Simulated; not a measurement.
# Geometry relaxation of Ga7NiP8 (charge −1) (part 3 of 3)

The same run, continued: Ga7NiP8 (defect cell, 16 atoms in the cell, total charge −1); DFT, PBE, plane waves, PAW, Ueff = -5 eV on Ni d, spin-polarised; cutoff 420 eV, 3×3×3 k-mesh, Gaussian smearing of 0.01 eV, collinear spins. The structure derives from a Materials Project entry. Some settings of this run were made unusual or wrong on purpose.

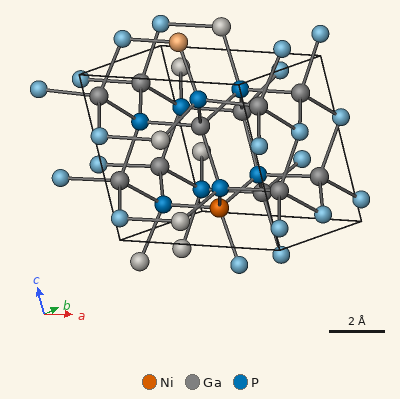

*The geometry at step 3 of the log (ball-and-stick view of the cell of the calculation, seen slightly off an axis; neighbours outside the cell are drawn fainter).*

Output, continued
```
  k-point 0 ↑: bands = ["-97.4678", "-57.8615", "-57.8615", "-57.7904", "-7.9538", "-7.9521", "-7.9521", "-7.8666", "-7.8511", "-7.8511", "-7.8412", "-7.8371", "-7.8371", "-7.8259", "-7.8128", "-7.8128", "-7.7808", "-7.7808", "-7.7680", "-7.7680", "-7.7638", "-7.7637", "-7.7512", "-7.7512", "-7.7391", "-7.7391", "-7.7379", "-7.7365", "-7.7289", "-7.7289", "-7.7147", "-7.7147", "-7.7079", "-7.7064", "-7.7012", "-7.7012", "-7.6856", "-7.6856", "-7.6819", "-5.4503", "-3.6378", "-3.6378", "-3.6025", "-3.4738", "-2.7613", "-2.7613", "-2.6847", "0.1966", "0.1966", "0.2183", "0.6367", "1.2316", "1.2316", "2.0911", "2.8357", "2.8357", "2.9806", "4.1735", "4.1735", "4.2019", "4.3343", "4.3343", "4.3880", "4.7160", "4.7160", "5.4617", "5.5059", "5.5059", "5.6618", "6.2014", "6.2014", "6.6466", "6.6466", "7.5194", "7.7715", "7.7715", "8.1313", "8.4580", "8.5196", "8.5196", "8.8246", "9.5587", "9.5587", "10.3959", "10.5863", "10.5863", "10.7577", "10.7577", "10.9343", "11.0159", "11.5041", "11.7793"]
  k-point 1 ↑: bands = ["-97.4678", "-57.8615", "-57.8615", "-57.7904", "-7.9523", "-7.9491", "-7.9476", "-7.8599", "-7.8497", "-7.8480", "-7.8389", "-7.8371", "-7.8367", "-7.8264", "-7.8141", "-7.8097", "-7.7874", "-7.7780", "-7.7684", "-7.7681", "-7.7626", "-7.7622", "-7.7550", "-7.7526", "-7.7451", "-7.7425", "-7.7401", "-7.7323", "-7.7287", "-7.7255", "-7.7198", "-7.7157", "-7.7120", "-7.7040", "-7.7023", "-7.6978", "-7.6909", "-7.6868", "-7.6862", "-5.1540", "-4.3350", "-3.7151", "-3.6331", "-3.3209", "-2.8157", "-2.6911", "-2.6459", "0.3278", "0.3398", "0.4282", "0.8873", "1.5306", "1.9845", "2.5509", "2.8017", "2.8123", "2.9614", "3.3991", "3.5011", "3.9168", "4.3427", "4.4380", "4.4488", "4.5264", "4.7475", "4.8321", "4.9013", "5.0036", "5.4438", "5.6386", "6.0798", "6.4083", "6.7377", "6.7512", "7.3239", "7.5187", "8.7215", "9.1376", "9.5968", "9.7605", "9.7870", "9.9657", "10.1575", "10.2913", "10.6536", "10.8034", "11.0045", "11.1693", "11.3461", "11.5575", "11.6980", "12.0511"]
  k-point 2 ↑: bands = ["-97.4678", "-57.8615", "-57.8615", "-57.7904", "-7.9513", "-7.9471", "-7.9458", "-7.8534", "-7.8490", "-7.8468", "-7.8457", "-7.8325", "-7.8322", "-7.8304", "-7.8154", "-7.8049", "-7.7948", "-7.7749", "-7.7695", "-7.7661", "-7.7630", "-7.7627", "-7.7560", "-7.7509", "-7.7486", "-7.7461", "-7.7420", "-7.7283", "-7.7258", "-7.7258", "-7.7223", "-7.7170", "-7.7162", "-7.7032", "-7.6986", "-7.6960", "-7.6943", "-7.6914", "-7.6869", "-4.6812", "-4.5967", "-4.4773", "-2.9885", "-2.9820", "-2.9317", "-2.9206", "-2.9163", "0.4720", "0.5404", "0.7054", "0.7918", "1.5303", "2.3570", "2.8352", "2.9516", "3.0104", "3.0177", "3.1355", "3.7324", "3.7638", "3.8976", "3.9601", "4.1203", "4.1501", "4.3278", "4.8701", "4.9035", "5.0769", "5.4924", "5.6171", "5.6409", "6.2793", "6.5851", "6.9246", "7.0758", "7.2182", "9.2372", "9.9662", "10.0230", "10.0862", "10.0865", "10.1510", "10.4669", "10.8485", "10.8552", "10.9217", "11.1024", "11.1326", "11.2710", "11.5813", "12.0718", "12.1710"]
  k-point 6 ↓: bands = ["-97.4678", "-57.8615", "-57.8615", "-57.7904", "-7.9458", "-7.9455", "-7.9442", "-7.8578", "-7.8509", "-7.8486", "-7.8407", "-7.8355", "-7.8272", "-7.8264", "-7.8085", "-7.8074", "-7.7993", "-7.7761", "-7.7691", "-7.7669", "-7.7632", "-7.7623", "-7.7537", "-7.7520", "-7.7515", "-7.7465", "-7.7442", "-7.7264", "-7.7253", "-7.7252", "-7.7181", "-7.7170", "-7.7161", "-7.7036", "-7.6993", "-7.6975", "-7.6955", "-7.6944", "-7.6870", "-4.3776", "-4.2998", "-4.1954", "-3.5801", "-3.5024", "-3.4355", "-2.9368", "-2.8729", "0.3856", "0.6337", "1.1883", "1.2005", "1.5827", "2.2736", "2.3815", "2.6773", "3.2225", "3.4406", "3.7080", "3.7471", "3.7720", "4.1721", "4.1838", "4.3697", "4.6672", "4.6817", "4.8282", "4.8530", "5.0822", "5.1984", "5.3442", "5.3697", "6.3428", "6.4220", "6.7437", "6.7798", "6.9672", "9.3644", "9.4634", "9.6262", "9.8875", "10.0746", "10.2395", "10.2595", "10.5160", "10.8071", "11.2426", "11.2430", "11.4079", "11.4260", "11.4422", "11.5865", "11.8294"]
Occupation matrices written to [file]
--- Relaxed structure (5 steps of the walk, 5 accepted, 0 SCFs on fresh bases) ---
  F+E_penalty+E_count = -38367.30945824 eV   max|allowed force component| = 1.124e-3 eV/Å
  atoms:
    - { symbol: Ni, position: [0.4932211121830367, 0.33333333333333337, 0.16666666666666669] }
    - { symbol: Ga, position: [0.5067772207815332, 0.8364053290593787, 0.17281065811875768] }
    - { symbol: Ga, position: [0.5067772207815332, 0.3271893418812422, 0.6635946709406211] }
    - { symbol: Ga, position: [0.5067772207815332, 0.8364053290593787, 0.663594670940621] }
    - { symbol: Ga, position: [-0.004838383508175609, 0.1702201650917324, 0.32977983490826746] }
    - { symbol: Ga, position: [-0.004838383508175609, 0.659559669816535, 0.3297798349082675] }
    - { symbol: Ga, position: [-0.004838383508175608, 0.1702201650917324, 0.8404403301834648] }
    - { symbol: Ga, position: [0.003452956802294435, 0.6666666666666665, 0.8333333333333333] }
    - { symbol: P, position: [0.14398151881627055, 0.33333333333333337, 0.16666666666666669] }
    - { symbol: P, position: [0.1267325421957194, 0.8345603552530664, 0.16912071050613287] }
    - { symbol: P, position: [0.1267325421957194, 0.3308792894938672, 0.6654396447469335] }
    - { symbol: P, position: [0.1267325421957194, 0.8345603552530664, 0.6654396447469335] }
    - { symbol: P, position: [0.6184097101304371, 0.1786576539889544, 0.3213423460110456] }
    - { symbol: P, position: [0.6184097101304371, 0.6426846920220911, 0.32134234601104555] }
    - { symbol: P, position: [0.6184097101304371, 0.1786576539889544, 0.8573153079779088] }
    - { symbol: P, position: [0.6261011435998558, 0.6666666666666665, 0.8333333333333333] }
```

Trajectory as extended XYZ (Å, eV, eV/Å), 5 frames, from step=1 to step=5
```
16
Lattice="0.0000 0.0000 -6.3938 3.8811 -6.7223 0.0000 -7.7622 0.0000 0.0000" Properties=species:S:1:pos:R:3:forces:R:3 step=1 energy=-38367.25091
Ni    0.0000   -2.2408   -3.2320    0.0000   0.0000   0.3867
Ga    1.9293   -5.6084   -3.2044   -0.1840  -0.1062  -0.1299
Ga   -3.8811   -2.2278   -3.2044    0.0000   0.2124  -0.1299
Ga   -1.9293   -5.6084   -3.2044    0.1840  -0.1062  -0.1299
Ga   -1.9078   -1.1393    0.0054    0.1793  -0.1035   0.2315
Ga    0.0000   -4.4436    0.0054    0.0000   0.2071   0.2315
Ga   -5.8544   -1.1393    0.0054   -0.1793  -0.1035   0.2315
Ga   -3.8811   -4.4815   -0.0025    0.0000   0.0000   0.0404
P     0.0000   -2.2408   -0.9664    0.0000   0.0000   0.0393
P     1.9352   -5.6050   -0.7910   -0.0135  -0.0078  -0.1008
P    -3.8811   -2.2345   -0.7910    0.0000   0.0156  -0.1008
P    -1.9352   -5.6050   -0.7910    0.0135  -0.0078  -0.1008
P    -1.8327   -1.1826   -3.9522    0.1722  -0.0994  -0.1572
P     0.0000   -4.3570   -3.9522    0.0000   0.1988  -0.1572
P    -5.9295   -1.1826   -3.9522   -0.1722  -0.0994  -0.1572
P    -3.8811   -4.4815   -3.9930    0.0000   0.0000   0.0028
16
Lattice="0.0000 0.0000 -6.3938 3.8811 -6.7223 0.0000 -7.7622 0.0000 0.0000" Properties=species:S:1:pos:R:3:forces:R:3 step=2 energy=-38367.30573
Ni    0.0000   -2.2408   -3.1636    0.0000   0.0000   0.1318
Ga    1.9114   -5.6187   -3.2360   -0.0579  -0.0334  -0.0347
Ga   -3.8811   -2.2071   -3.2360    0.0000   0.0668  -0.0347
Ga   -1.9114   -5.6187   -3.2360    0.0579  -0.0334  -0.0347
Ga   -1.9057   -1.1405    0.0278    0.0522  -0.0301   0.0458
Ga    0.0000   -4.4412    0.0278    0.0000   0.0603   0.0458
Ga   -5.8565   -1.1405    0.0278   -0.0522  -0.0301   0.0458
Ga   -3.8811   -4.4815   -0.0208    0.0000   0.0000  -0.0156
P     0.0000   -2.2408   -0.9114    0.0000   0.0000  -0.1242
P     1.9269   -5.6098   -0.8134    0.0165   0.0095   0.0327
P    -3.8811   -2.2250   -0.8134    0.0000  -0.0190   0.0327
P    -1.9269   -5.6098   -0.8134   -0.0165   0.0095   0.0327
P    -1.8064   -1.1978   -3.9517    0.0288  -0.0166  -0.0405
P     0.0000   -4.3266   -3.9517    0.0000   0.0333  -0.0405
P    -5.9558   -1.1978   -3.9517   -0.0288  -0.0166  -0.0405
P    -3.8811   -4.4815   -4.0045    0.0000   0.0000  -0.0017
16
Lattice="0.0000 0.0000 -6.3938 3.8811 -6.7223 0.0000 -7.7622 0.0000 0.0000" Properties=species:S:1:pos:R:3:forces:R:3 step=3 energy=-38367.30917
Ni    0.0000   -2.2408   -3.1576    0.0000   0.0000   0.0463
Ga    1.9031   -5.6235   -3.2397    0.0126   0.0073  -0.0012
Ga   -3.8811   -2.1975   -3.2397    0.0000  -0.0146  -0.0012
Ga   -1.9031   -5.6235   -3.2397   -0.0126   0.0073  -0.0012
Ga   -1.8988   -1.1445    0.0300   -0.0114   0.0066   0.0002
Ga    0.0000   -4.4333    0.0300    0.0000  -0.0132   0.0002
Ga   -5.8634   -1.1445    0.0300    0.0114   0.0066   0.0002
Ga   -3.8811   -4.4815   -0.0183    0.0000   0.0000  -0.0081
P     0.0000   -2.2408   -0.9181    0.0000   0.0000  -0.0562
P     1.9270   -5.6097   -0.8098   -0.0056  -0.0032  -0.0008
P    -3.8811   -2.2251   -0.8098    0.0000   0.0065  -0.0008
P    -1.9270   -5.6097   -0.8098    0.0056  -0.0032  -0.0008
P    -1.8012   -1.2008   -3.9560    0.0011  -0.0006   0.0105
P     0.0000   -4.3206   -3.9560    0.0000   0.0013   0.0105
P    -5.9610   -1.2008   -3.9560   -0.0011  -0.0006   0.0105
P    -3.8811   -4.4815   -3.9998    0.0000   0.0000  -0.0079
16
Lattice="0.0000 0.0000 -6.3938 3.8811 -6.7223 0.0000 -7.7622 0.0000 0.0000" Properties=species:S:1:pos:R:3:forces:R:3 step=4 energy=-38367.30940
Ni    0.0000   -2.2408   -3.1506    0.0000   0.0000  -0.0274
Ga    1.9049   -5.6225   -3.2403    0.0006   0.0003  -0.0041
Ga   -3.8811   -2.1996   -3.2403    0.0000  -0.0006  -0.0041
Ga   -1.9049   -5.6225   -3.2403   -0.0006   0.0003  -0.0041
Ga   -1.8995   -1.1441    0.0309    0.0034  -0.0020   0.0055
Ga    0.0000   -4.4341    0.0309    0.0000   0.0039   0.0055
Ga   -5.8627   -1.1441    0.0309   -0.0034  -0.0020   0.0055
Ga   -3.8811   -4.4815   -0.0240    0.0000   0.0000   0.0030
P     0.0000   -2.2408   -0.9200    0.0000   0.0000   0.0120
P     1.9256   -5.6105   -0.8108    0.0063   0.0036   0.0019
P    -3.8811   -2.2235   -0.8108    0.0000  -0.0073   0.0019
P    -1.9256   -5.6105   -0.8108   -0.0063   0.0036   0.0019
P    -1.8008   -1.2010   -3.9534    0.0017  -0.0010  -0.0018
P     0.0000   -4.3202   -3.9534    0.0000   0.0019  -0.0018
P    -5.9614   -1.2010   -3.9534   -0.0017  -0.0010  -0.0018
P    -3.8811   -4.4815   -4.0048    0.0000   0.0000   0.0077
16
Lattice="0.0000 0.0000 -6.3938 3.8811 -6.7223 0.0000 -7.7622 0.0000 0.0000" Properties=species:S:1:pos:R:3:forces:R:3 step=5 energy=-38367.30946
Ni    0.0000   -2.2408   -3.1536    0.0000   0.0000  -0.0005
Ga    1.9048   -5.6225   -3.2402    0.0003   0.0002  -0.0001
Ga   -3.8811   -2.1995   -3.2402    0.0000  -0.0003  -0.0001
Ga   -1.9048   -5.6225   -3.2402   -0.0003   0.0002  -0.0001
Ga   -1.8992   -1.1443    0.0309    0.0000   0.0000   0.0007
Ga    0.0000   -4.4337    0.0309    0.0000   0.0000   0.0007
Ga   -5.8630   -1.1443    0.0309    0.0000   0.0000   0.0007
Ga   -3.8811   -4.4815   -0.0221    0.0000   0.0000  -0.0011
P     0.0000   -2.2408   -0.9206    0.0000   0.0000  -0.0002
P     1.9263   -5.6101   -0.8103   -0.0001  -0.0001   0.0003
P    -3.8811   -2.2243   -0.8103    0.0000   0.0001   0.0003
P    -1.9263   -5.6101   -0.8103    0.0001  -0.0001   0.0003
P    -1.8009   -1.2010   -3.9540    0.0000   0.0000  -0.0005
P     0.0000   -4.3203   -3.9540    0.0000   0.0000  -0.0005
P    -5.9613   -1.2010   -3.9540    0.0000   0.0000  -0.0005
P    -3.8811   -4.4815   -4.0032    0.0000   0.0000   0.0005
```

The run was set up as follows.

The input
```yaml
crystal:
  lattice:
    - [0.0, 0.0, -6.3938254072]
    - [3.8810974672, -6.7222580023, 0.0]
    - [-7.7621949344, 0.0, 0.0]
  atoms:
    - { symbol: Ni, position: [0.5054827347, 0.3333333333, 0.1666666667], spin: 2.0 }
    - { symbol: Ga, position: [0.5011672847, 0.8342990971, 0.1685981941] }
    - { symbol: Ga, position: [0.5011672847, 0.3314018059, 0.6657009029] }
    - { symbol: Ga, position: [0.5011672847, 0.8342990971, 0.6657009029] }
    - { symbol: Ga, position: [-0.0008505122, 0.1694832574, 0.3305167426] }
    - { symbol: Ga, position: [-0.0008505122, 0.6610334852, 0.3305167426] }
    - { symbol: Ga, position: [-0.0008505122, 0.1694832574, 0.8389665148] }
    - { symbol: Ga, position: [0.0003912477, 0.6666666667, 0.8333333333] }
    - { symbol: P, position: [0.151145605, 0.3333333333, 0.1666666667] }
    - { symbol: P, position: [0.1237065248, 0.8337959758, 0.1675919515] }
    - { symbol: P, position: [0.1237065248, 0.3324080485, 0.6662040242] }
    - { symbol: P, position: [0.1237065248, 0.8337959758, 0.6662040242] }
    - { symbol: P, position: [0.6181340945, 0.1759256815, 0.3240743185] }
    - { symbol: P, position: [0.6181340945, 0.648148637, 0.3240743185] }
    - { symbol: P, position: [0.6181340945, 0.1759256815, 0.851851363] }
    - { symbol: P, position: [0.6245082374, 0.6666666667, 0.8333333333] }
  host:
    lattice:
      - [3.8810974672, 0.0, 0.0]
      - [-1.9405487336, 3.3611290012, 0.0]
      - [0.0, 0.0, 6.3938254072]
    atoms:
      - { symbol: Ga, position: [0.6666666667, 0.3333333333, 0.4999503395] }
      - { symbol: Ga, position: [0.3333333333, 0.6666666667, -4.96605e-05] }
      - { symbol: P, position: [0.6666666667, 0.3333333333, 0.8740496605] }
      - { symbol: P, position: [0.3333333333, 0.6666666667, 0.3740496605] }
total_charge: -1
basis:
  ecutwfc: 420
  xc_grid: 2
kpoints:
  mp_grid: { grid: [3, 3, 3], shift: [0.0, 0.0, 0.0] }
hamiltonian:
  xc: pbe
  hubbard: { sites: [{ species: Ni, l: d, u_eff: -5.0 }] }
scf:
  occupations: { method: gaussian, width: 0.01 }
  max_iter: 100
output:
  forces: true
  eigenvalues: true
magnetization:
  spin_polarized: true
relax:
  adjacent_minimum: "off"
  f_tol: 0.025
  max_steps: 45
```

Launch command:
```bash
dft run input.yaml --threads 4 --pin off --max-ram 8192MiB --backend cpu --events-out ev --progress --plain --runs-dir out
```

Outcome

| quantity | value |
| --- | --- |
| outcome | converged |
| electrons treated | 150 |
| free energy | −38367.3095 eV |
| Fermi energy | 7.233 eV |
| gap on the k-point mesh | none (metallic) |
| net moment of the cell | 0.00 μB |
| integrated absolute moment | 0.00 μB |
| final volume | 333.63 Å³ |
| largest force (length of the vector) at the end | 0.001 eV/Å |
| hardware | 4 threads of Arm Neoverse V1, 24 GiB of memory available, shared host |
| wall time | 2.3 min (CPU time 8.8 min) |
| peak memory | 1.2 GiB |

A setting was made wrong on purpose: an enormous or negative U (`hamiltonian.hubbard`). Such a U lies far outside the physical range. The program still converged; that alone doesn't make its numbers results for the intended system. The program warns: starting moments were lost or changed.
